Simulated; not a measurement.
AlO₂: geometry relaxation (part 2 of 3)

AlO₂ (Pnma, 12 atoms in the cell); DFT PBE, scalar-relativistic, plane waves, PAW, spin-polarised; cutoff 420 eV, 4×12×8 k-mesh, Gaussian smearing of 0.01 eV, collinear spins. The structure derives from an entry of the Crystallography Open Database. It belongs to a series of runs on one base structure; here: cell and atoms relaxed tightly for response.

Geometry of the input (Å; fractional positions):
```
9.3491  0.0000  0.0000
0.0000  2.9170  0.0000
0.0000  0.0000  4.8204
Al 0.1629  0.2500  0.9580
Al 0.8371  0.7500  0.0420
Al 0.3371  0.7500  0.4580
Al 0.6629  0.2500  0.5420
O  0.7710  0.2500  0.2300
O  0.2290  0.7500  0.7700
O  0.7290  0.7500  0.7300
O  0.2710  0.2500  0.2700
O  0.9686  0.2500  0.8454
O  0.0314  0.7500  0.1546
O  0.5314  0.7500  0.3454
O  0.4686  0.2500  0.6546
```

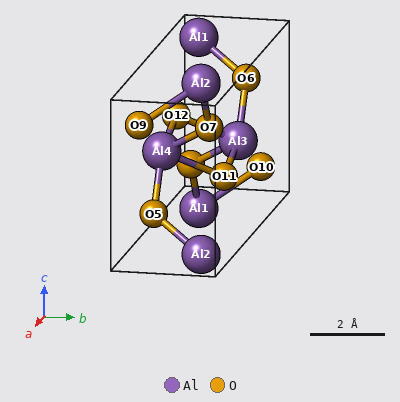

**Figure 1.** The geometry at step 7 of the log (ball-and-stick view of the cell of the calculation, seen slightly off an axis; atoms are numbered from 1 in the order of the input).

**What the program printed, continued**
```
SCF iter   1: F=—  HF=-6695.276630 eV  |F-HF|=—  |Δ(HF+E_count)|=         —  Δρ=3.24e-6 (↑3.24e-6 ↓1.52e-6)  dr2=1.20e-9  dr2_m=4.63e-9  M=4.000 μB ∫|m|=4.173 μB  β_m=0.30  ethr=1.35e-7  ⟨swp⟩=4.4  Hψ=72937  notcnv=0
eigensolver tolerance schedule: the retry pair's looser diagonalisation over-reported the residual by 67120.89 of it (diagonalisation noise at an unbounded share of the residual, at the tolerance the schedule requests for it); recorded, not acted on — ethr = c·dr2/N_el stays at c = 1.0e-1
spin=Collinear: Resta preconditioning applied to the charge; magnetization (m = ρ↑ − ρ↓) channel mixes plain (no charge-response kernel on spin).
SCF iter   2: F=—  HF=-6695.276630 eV  |F-HF|=—  |Δ(HF+E_count)|=   3.72e-7  Δρ=2.27e-6 (↑2.27e-6 ↓1.04e-6)  dr2=5.40e-10  dr2_m=2.27e-9  M=4.000 μB ∫|m|=4.173 μB  β_m=0.62  ethr=2.01e-12  ⟨swp⟩=3.4  Hψ=21570  notcnv=0
SCF iter   3: F=—  HF=-6695.276631 eV  |F-HF|=—  |Δ(HF+E_count)|=   4.07e-7  Δρ=3.16e-7 (↑3.16e-7 ↓3.10e-7)  dr2=2.02e-10  dr2_m=2.02e-11  M=4.000 μB ∫|m|=4.173 μB  β_m=0.56  ethr=1.00e-12  ⟨swp⟩=2.0  Hψ=15540  notcnv=0
SCF iter   4: F=—  HF=-6695.276631 eV  |F-HF|=—  |Δ(HF+E_count)|=   1.38e-7  Δρ=1.67e-7 (↑1.30e-7 ↓1.67e-7)  dr2=3.16e-11  dr2_m=3.03e-12  M=4.000 μB ∫|m|=4.173 μB  β_m=0.49  ethr=1.00e-12  ⟨swp⟩=2.3  Hψ=13861  notcnv=0
SCF iter   5: F=—  HF=-6695.276631 eV  |F-HF|=—  |Δ(HF+E_count)|=    0.00e0  Δρ=1.08e-7 (↑9.05e-8 ↓1.08e-7)  dr2=1.44e-11  dr2_m=1.44e-12  M=4.000 μB ∫|m|=4.173 μB  β_m=0.74  ethr=1.00e-12  ⟨swp⟩=1.0  Hψ=9240  notcnv=0
SCF iter   6: F=-6695.276631 eV  HF=-6695.276631 eV  |F-HF|=9.09e-13  |Δ(HF+E_count)|=  4.55e-12  Δρ=1.86e-8 (↑1.67e-8 ↓1.86e-8)  dr2=4.63e-13  dr2_m=2.08e-14  M=4.000 μB ∫|m|=4.173 μB  ethr=1.00e-12  ⟨swp⟩=4.1  Hψ=35777  notcnv=0
SCF 5 converged in 6 iterations: F = -6695.276631 eV  dr2 = 4.63e-13
relax step   5: F+E_penalty+E_count = -6695.27663081 eV  Δ(F+E_penalty+E_count) = -1.359e-5 eV  max|allowed force component| = 3.664e-4 eV/Å  Δτ_max = 0.0000 Å  P = +0.001 GPa  Ω = 131.466 Å³  stress off target by 4.98e-2 GPa  SCF on the basis re-selected at this cell (its energy is not comparable with the rows above)  (6 SCF iters)
basis re-selected at this cell: Δ(F+E_penalty+E_count) = -1.359e-5 eV, ΔP = +0.000 GPa vs the last step (what re-selecting the basis moved, of the pressure what is left beyond the Pulay correction that the steps carried, after the strain that the cell walked since its last selection, with what the two solves' SCF thresholds leave and, on support functions, any second-order correction that the steps lacked; it is no measure of the basis error at this ecutwfc). This SCF's stress stands 4.98e-2 GPa from its target on what of the cell is left free (relax.cell.stress_tol is 1.00e-2 GPa) and its largest allowed force component is 3.66e-4 eV/Å (relax.f_tol is 1.00e-3 eV/Å): not within both, so this SCF does not close the relaxation
Crystal: 12 atoms, lattice volume = 131.468 Å³
iter 1 solved again at ethr=7.09e-9 eV; its pass at ethr=3.10e-3 eV (dr2=4.25e-6 eV) is discarded
SCF iter   1: F=—  HF=-6695.276613 eV  |F-HF|=—  |Δ(HF+E_count)|=         —  Δρ=7.05e-5 (↑3.28e-5 ↓7.05e-5)  dr2=3.85e-6  dr2_m=2.38e-6  M=4.000 μB ∫|m|=4.173 μB  β_m=0.30  ethr=7.09e-9  ⟨swp⟩=3.1  Hψ=39288  notcnv=0
spin=Collinear: Resta preconditioning applied to the charge; magnetization (m = ρ↑ − ρ↓) channel mixes plain (no charge-response kernel on spin).
SCF iter   2: F=—  HF=-6695.276613 eV  |F-HF|=—  |Δ(HF+E_count)|=   5.54e-7  Δρ=4.83e-5 (↑2.51e-5 ↓4.83e-5)  dr2=1.51e-6  dr2_m=1.22e-6  M=4.000 μB ∫|m|=4.173 μB  β_m=0.58  ethr=6.41e-9  ⟨swp⟩=1.0  Hψ=9240  notcnv=0
SCF iter   3: F=—  HF=-6695.276614 eV  |F-HF|=—  |Δ(HF+E_count)|=   9.16e-7  Δρ=1.41e-5 (↑7.76e-6 ↓1.41e-5)  dr2=3.59e-7  dr2_m=7.51e-8  M=4.000 μB ∫|m|=4.173 μB  β_m=0.55  ethr=2.52e-9  ⟨swp⟩=2.6  Hψ=15615  notcnv=0
SCF iter   4: F=—  HF=-6695.276614 eV  |F-HF|=—  |Δ(HF+E_count)|=   3.30e-9  Δρ=2.16e-6 (↑1.79e-6 ↓2.16e-6)  dr2=1.01e-8  dr2_m=9.24e-10  M=4.000 μB ∫|m|=4.173 μB  β_m=0.78  ethr=5.98e-10  ⟨swp⟩=2.6  Hψ=14680  notcnv=0
SCF iter   5: F=-6695.276614 eV  HF=-6695.276614 eV  |F-HF|=9.09e-13  |Δ(HF+E_count)|=   2.82e-9  Δρ=3.85e-7 (↑3.65e-7 ↓3.85e-7)  dr2=3.89e-10  dr2_m=3.83e-11  M=4.000 μB ∫|m|=4.173 μB  ethr=1.03e-11  ⟨swp⟩=5.8  Hψ=31362  notcnv=0
SCF 6 converged in 5 iterations: F = -6695.276614 eV  dr2 = 3.89e-10
relax step   6: F+E_penalty+E_count = -6695.27661426 eV  Δ(F+E_penalty+E_count) = +1.655e-5 eV  max|allowed force component| = 1.453e-3 eV/Å  Δτ_max = 0.0003 Å  P = +0.000 GPa  Ω = 131.468 Å³  energy of the carried Pulay correction = -2.560e-5 eV  (5 SCF iters, dr2 threshold 6.20e-9 eV, accepted)
Crystal: 12 atoms, lattice volume = 131.459 Å³
iter 1 solved again at ethr=1.95e-9 eV; its pass at ethr=3.10e-3 eV (dr2=1.17e-6 eV) is discarded
SCF iter   1: F=—  HF=-6695.276651 eV  |F-HF|=—  |Δ(HF+E_count)|=         —  Δρ=4.73e-5 (↑2.47e-5 ↓4.73e-5)  dr2=1.22e-6  dr2_m=1.04e-6  M=4.000 μB ∫|m|=4.173 μB  β_m=0.30  ethr=1.95e-9  ⟨swp⟩=2.2  Hψ=34557  notcnv=0
preconditioner: auto → Resta (q_TF=auto, 2.394 Å⁻¹)  ε∞=3.4  [insulator: Δε(μ)=0.138 eV  Ē_g=16.074 eV  σ=0.010 eV  W_gap=1.00  n_scr=22 (ndim 8)  ℏωp=25.1 eV  f_vac=0.086  D(μ)=0.00/eV (n_scr^D=0)  ε∞_Penn≈3.4]
spin=Collinear: Resta preconditioning applied to the charge; magnetization (m = ρ↑ − ρ↓) channel mixes plain (no charge-response kernel on spin).
SCF iter   2: F=—  HF=-6695.276652 eV  |F-HF|=—  |Δ(HF+E_count)|=   4.46e-7  Δρ=3.42e-5 (↑1.81e-5 ↓3.42e-5)  dr2=6.41e-7  dr2_m=5.60e-7  M=4.000 μB ∫|m|=4.173 μB  β_m=0.65  ethr=1.95e-9  ⟨swp⟩=1.0  Hψ=9240  notcnv=0
SCF iter   3: F=—  HF=-6695.276652 eV  |F-HF|=—  |Δ(HF+E_count)|=   5.56e-7  Δρ=2.70e-6 (↑1.80e-6 ↓2.70e-6)  dr2=6.07e-9  dr2_m=3.52e-9  M=4.000 μB ∫|m|=4.173 μB  β_m=0.74  ethr=1.07e-9  ⟨swp⟩=2.0  Hψ=15480  notcnv=0
SCF iter   4: F=—  HF=-6695.276652 eV  |F-HF|=—  |Δ(HF+E_count)|=   2.79e-9  Δρ=8.29e-7 (↑8.29e-7 ↓7.13e-7)  dr2=1.39e-9  dr2_m=2.08e-10  M=4.000 μB ∫|m|=4.173 μB  β_m=0.72  ethr=1.01e-11  ⟨swp⟩=2.0  Hψ=14877  notcnv=0
SCF iter   5: F=—  HF=-6695.276652 eV  |F-HF|=—  |Δ(HF+E_count)|=  1.01e-10  Δρ=4.47e-7 (↑1.39e-7 ↓4.47e-7)  dr2=3.01e-10  dr2_m=5.75e-11  M=4.000 μB ∫|m|=4.173 μB  β_m=0.71  ethr=2.32e-12  ⟨swp⟩=2.0  Hψ=14612  notcnv=0
SCF iter   6: F=-6695.276652 eV  HF=-6695.276652 eV  |F-HF|=1.36e-11  |Δ(HF+E_count)|=  2.00e-11  Δρ=1.38e-7 (↑1.38e-7 ↓9.17e-8)  dr2=4.48e-11  dr2_m=3.44e-12  M=4.000 μB ∫|m|=4.173 μB  ethr=1.00e-12  ⟨swp⟩=4.3  Hψ=27264  notcnv=0
SCF 7 converged in 6 iterations: F = -6695.276652 eV  dr2 = 4.48e-11
relax step   7: F+E_penalty+E_count = -6695.27665212 eV  Δ(F+E_penalty+E_count) = -3.786e-5 eV  max|allowed force component| = 1.502e-3 eV/Å  Δτ_max = 0.0003 Å  P = -0.002 GPa  Ω = 131.459 Å³  energy of the carried Pulay correction = +1.221e-5 eV  (6 SCF iters, dr2 threshold 1.32e-10 eV, accepted)
iter 1 solved again at ethr=1.28e-9 eV; its pass at ethr=3.10e-3 eV (dr2=7.65e-7 eV) is discarded
SCF iter   1: F=—  HF=-6695.276634 eV  |F-HF|=—  |Δ(HF+E_count)|=         —  Δρ=2.76e-5 (↑1.71e-5 ↓2.76e-5)  dr2=8.08e-7  dr2_m=3.42e-7  M=4.000 μB ∫|m|=4.173 μB  β_m=0.30  ethr=1.28e-9  ⟨swp⟩=2.7  Hψ=32159  notcnv=0
preconditioner: auto → Resta (q_TF=auto, 2.394 Å⁻¹)  ε∞=3.4  [insulator: Δε(μ)=0.139 eV  Ē_g=16.074 eV  σ=0.010 eV  W_gap=1.00  n_scr=22 (ndim 8)  ℏωp=25.1 eV  f_vac=0.086  D(μ)=0.00/eV (n_scr^D=0)  ε∞_Penn≈3.4]
spin=Collinear: Resta preconditioning applied to the charge; magnetization (m = ρ↑ − ρ↓) channel mixes plain (no charge-response kernel on spin).
SCF iter   2: F=—  HF=-6695.276634 eV  |F-HF|=—  |Δ(HF+E_count)|=   4.64e-8  Δρ=1.90e-5 (↑1.25e-5 ↓1.90e-5)  dr2=3.71e-7  dr2_m=1.76e-7  M=4.000 μB ∫|m|=4.173 μB  β_m=0.62  ethr=1.28e-9  ⟨swp⟩=1.0  Hψ=9240  notcnv=0
SCF iter   3: F=—  HF=-6695.276634 eV  |F-HF|=—  |Δ(HF+E_count)|=   1.10e-7  Δρ=5.58e-6 (↑2.41e-6 ↓5.58e-6)  dr2=5.49e-8  dr2_m=7.47e-9  M=4.000 μB ∫|m|=4.173 μB  β_m=0.56  ethr=6.18e-10  ⟨swp⟩=2.3  Hψ=14716  notcnv=0
SCF iter   4: F=—  HF=-6695.276634 eV  |F-HF|=—  |Δ(HF+E_count)|=   5.07e-9  Δρ=1.22e-6 (↑1.10e-6 ↓1.22e-6)  dr2=2.13e-9  dr2_m=4.92e-10  M=4.000 μB ∫|m|=4.173 μB  β_m=0.73  ethr=9.15e-11  ⟨swp⟩=2.6  Hψ=14272  notcnv=0
SCF iter   5: F=—  HF=-6695.276634 eV  |F-HF|=—  |Δ(HF+E_count)|=   1.08e-9  Δρ=2.96e-7 (↑1.99e-7 ↓2.96e-7)  dr2=1.81e-10  dr2_m=2.30e-11  M=4.000 μB ∫|m|=4.173 μB  β_m=0.72  ethr=3.56e-12  ⟨swp⟩=2.1  Hψ=13986  notcnv=0
SCF iter   6: F=-6695.276634 eV  HF=-6695.276634 eV  |F-HF|=1.82e-11  |Δ(HF+E_count)|=  7.28e-11  Δρ=8.11e-8 (↑7.41e-8 ↓8.11e-8)  dr2=1.38e-11  dr2_m=2.23e-12  M=4.000 μB ∫|m|=4.173 μB  ethr=1.00e-12  ⟨swp⟩=4.1  Hψ=26642  notcnv=0
SCF 8 converged in 6 iterations: F = -6695.276634 eV  dr2 = 1.38e-11
relax step   8: F+E_penalty+E_count = -6695.27663387 eV  Δ(F+E_penalty+E_count) = +1.825e-5 eV  max|allowed force component| = 3.940e-4 eV/Å  Δτ_max = 0.0002 Å  P = +0.001 GPa  Ω = 131.463 Å³  energy of the carried Pulay correction = -6.979e-6 eV  (6 SCF iters, dr2 threshold 1.41e-10 eV, accepted)
iter 1 solved again at ethr=1.35e-7 eV; its pass at ethr=3.10e-3 eV (dr2=8.13e-5 eV) is discarded
SCF iter   1: F=—  HF=-6695.276650 eV  |F-HF|=—  |Δ(HF+E_count)|=         —  Δρ=6.05e-6 (↑6.05e-6 ↓4.69e-6)  dr2=3.79e-9  dr2_m=1.25e-9  M=4.000 μB ∫|m|=4.173 μB  β_m=0.30  ethr=1.35e-7  ⟨swp⟩=4.4  Hψ=72851  notcnv=0
eigensolver tolerance schedule: the retry pair's looser diagonalisation over-reported the residual by 21434.85 of it (diagonalisation noise at 14.75 of the residual, at the tolerance the schedule requests for it); recorded, not acted on — ethr = c·dr2/N_el stays at c = 1.0e-1
spin=Collinear: Resta preconditioning applied to the charge; magnetization (m = ρ↑ − ρ↓) channel mixes plain (no charge-response kernel on spin).
SCF iter   2: F=—  HF=-6695.276653 eV  |F-HF|=—  |Δ(HF+E_count)|=   2.30e-6  Δρ=4.25e-6 (↑4.25e-6 ↓3.30e-6)  dr2=1.84e-9  dr2_m=6.06e-10  M=4.000 μB ∫|m|=4.173 μB  β_m=0.62  ethr=6.32e-12  ⟨swp⟩=3.0  Hψ=21235  notcnv=0
SCF iter   3: F=—  HF=-6695.276655 eV  |F-HF|=—  |Δ(HF+E_count)|=   2.14e-6  Δρ=4.44e-7 (↑4.44e-7 ↓3.85e-7)  dr2=1.76e-10  dr2_m=6.26e-12  M=4.000 μB ∫|m|=4.173 μB  β_m=0.56  ethr=3.06e-12  ⟨swp⟩=2.0  Hψ=14079  notcnv=0
SCF iter   4: F=—  HF=-6695.276654 eV  |F-HF|=—  |Δ(HF+E_count)|=   7.20e-7  Δρ=1.62e-7 (↑1.32e-7 ↓1.62e-7)  dr2=3.31e-11  dr2_m=2.69e-12  M=4.000 μB ∫|m|=4.173 μB  β_m=0.48  ethr=1.00e-12  ⟨swp⟩=2.0  Hψ=13880  notcnv=0
SCF iter   5: F=—  HF=-6695.276654 eV  |F-HF|=—  |Δ(HF+E_count)|=  4.09e-11  Δρ=1.04e-7 (↑9.76e-8 ↓1.04e-7)  dr2=1.54e-11  dr2_m=9.45e-13  M=4.000 μB ∫|m|=4.173 μB  β_m=0.74  ethr=1.00e-12  ⟨swp⟩=1.0  Hψ=9240  notcnv=0
SCF iter   6: F=-6695.276654 eV  HF=-6695.276654 eV  |F-HF|=9.09e-13  |Δ(HF+E_count)|=  9.09e-13  Δρ=1.00e-8 (↑7.64e-9 ↓1.00e-8)  dr2=1.50e-13  dr2_m=1.38e-14  M=4.000 μB ∫|m|=4.173 μB  ethr=1.00e-12  ⟨swp⟩=4.1  Hψ=34541  notcnv=0
SCF 9 converged in 6 iterations: F = -6695.276654 eV  dr2 = 1.50e-13
relax step   9: F+E_penalty+E_count = -6695.27665395 eV  Δ(F+E_penalty+E_count) = -2.007e-5 eV  max|allowed force component| = 3.979e-4 eV/Å  Δτ_max = 0.0000 Å  P = +0.001 GPa  Ω = 131.463 Å³  stress off target by 3.45e-3 GPa  SCF on the basis re-selected at this cell (its energy is not comparable with the rows above)  (6 SCF iters)
```

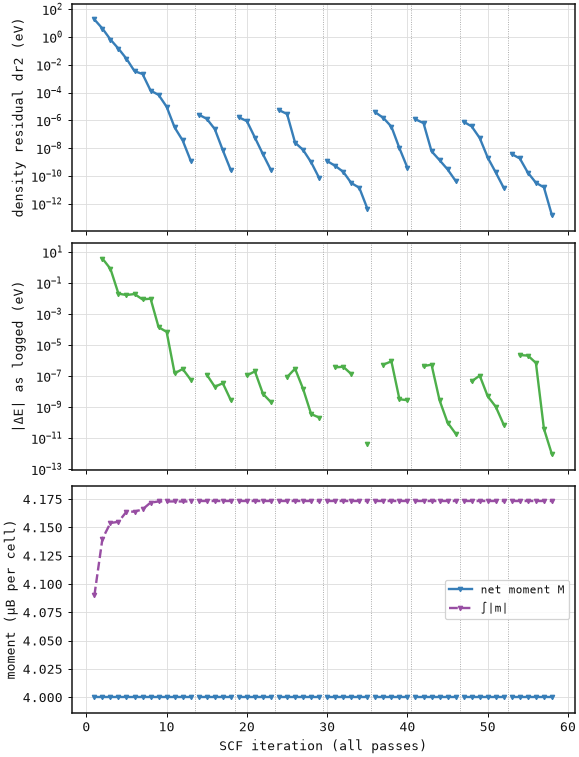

**Figure 2.** Convergence of the self-consistent field: density residual dr2, size of the energy change and magnetic moment against the SCF iteration. The dotted lines part the SCF passes of the relaxation: geometry steps, rejected trials and re-solves on a re-selected basis. The 9 passes take 5 to 13 iterations each, 58 in all. The net moment stays at 4.0 μB per cell.

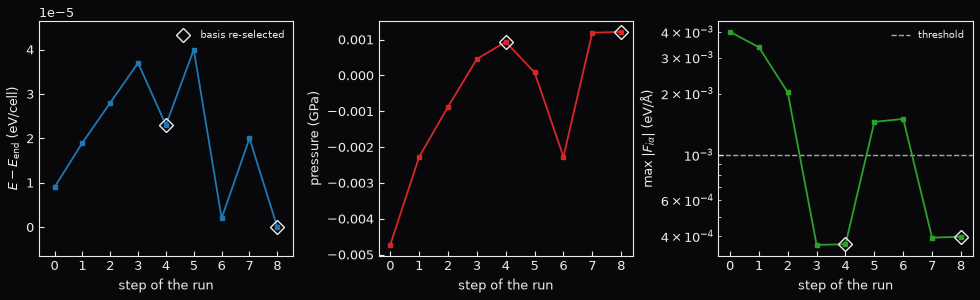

**Figure 3.** Progress of the relaxation, step by step (the first geometry is step 0 here and step 1 in the log). Over 6 geometry steps the energy rises by next to nothing (0.0 meV per cell of the calculation). Largest force component: 0.004 eV/Å at the start, 0.0004 eV/Å at the end. Pressure: 0.00 GPa at the start and 0.00 GPa at the end. The atoms keep their places (all moves are under 0.005 Å). The lattice vectors keep their values. The space group stays Pnma (No. 62). The energy change given includes the shifts at the re-selections in mid-walk, which come without any move. A last SCF at the same geometry on a re-selected plane-wave basis shifts the energy by next to nothing (0.0 meV per cell of the calculation).

```
basis re-selected at this cell: Δ(F+E_penalty+E_count) = -2.007e-5 eV, ΔP = +0.000 GPa vs the last step (what re-selecting the basis moved, of the pressure what is left beyond the Pulay correction that the steps carried, after the strain that the cell walked since its last selection, with what the two solves' SCF thresholds leave and, on support functions, any second-order correction that the steps lacked; it is no measure of the basis error at this ecutwfc). This SCF's stress stands 3.45e-3 GPa from its target on what of the cell is left free (relax.cell.stress_tol is 1.00e-2 GPa) and its largest allowed force component is 3.98e-4 eV/Å (relax.f_tol is 1.00e-3 eV/Å): within both
SCF converged after 6 iterations
Magnetization: 4.0000 μB (32.0000 up, 28.0000 down)
Absolute magnetization: 4.1738 μB (∫|ρ↑−ρ↓|, with the PAW one-centre terms)
Spin contamination: 0.0157 ħ² per cell (⟨S²⟩ above its minimum at these occupations)
Per-site moments (μB) at R_I (Å): [(-0.003946625621894416, 0.7473055096809993), (-0.00394662562189419, 0.7473055096809993), (-0.00394662562189424, 0.7473055096809987), (-0.003946625621894316, 0.7473055096809991), (0.057841602283160695, 0.7473055096809991), (0.0578416022831605, 0.7473055096809987), (0.05784160228316067, 0.7473055096809993), (0.05784160228316055, 0.7473055096809993), (0.8273030350728603, 0.782219182179906), (0.82730303507286, 0.7822191821799059), (0.8273030350728601, 0.7822191821799062), (0.8273030350728601, 0.7822191821799063)]
Free energy (F): -6695.276654 eV
Harris-Foulkes:  -6695.276654 eV  (|F-HF|=9.09e-13)
Internal energy: -6695.276654 eV  (E = F + TS)
E sigma→0 (E₀):  -6695.276654 eV
Fermi energy:    4.405301 eV
--- Per-component energies (eV) ---
  E_band       = -152.417186
  E_kinetic    = 1506.674781
  E_local      = -3296.672892  (includes V_loc(G=0)·N_el)
  E_nonlocal   = 423.951064
  E_hartree    = 1193.412007
  E_xc         = -751.473388
  E_vxc        = -871.934156  (∫ρ·V_xc dr)
  E_paw        = -3134.732949  (= ΣΔE_a)
  E_vpaw       = -301.279503  (= ΣTr[D̂ρ^β])
  E_aug_tail   = 0.019498  (compensation charges beyond the density's cutoff)
  E_ewald      = -2636.454776
  E_smearing   = -0.000000  (= −TS)
  E_closure    = -0.000000  (closes the sum)
  Σ components = -6695.276654   (vs F -6695.276654, Δ=0.00e0)
```

A run of the PBE cell relaxation behind this (12 atoms in its input) took 4.2 min (wall time) on 4 threads of Intel Xeon Platinum 8259CL (Skylake/Cascade Lake), with a peak memory of 1.2 GiB. Launch command: `dft run input.yaml --threads 4 --pin off --max-ram 12288MiB --backend cpu --events-out ev --progress --plain --runs-dir out`. The host was shared, so the time is rough. The program was a development build.
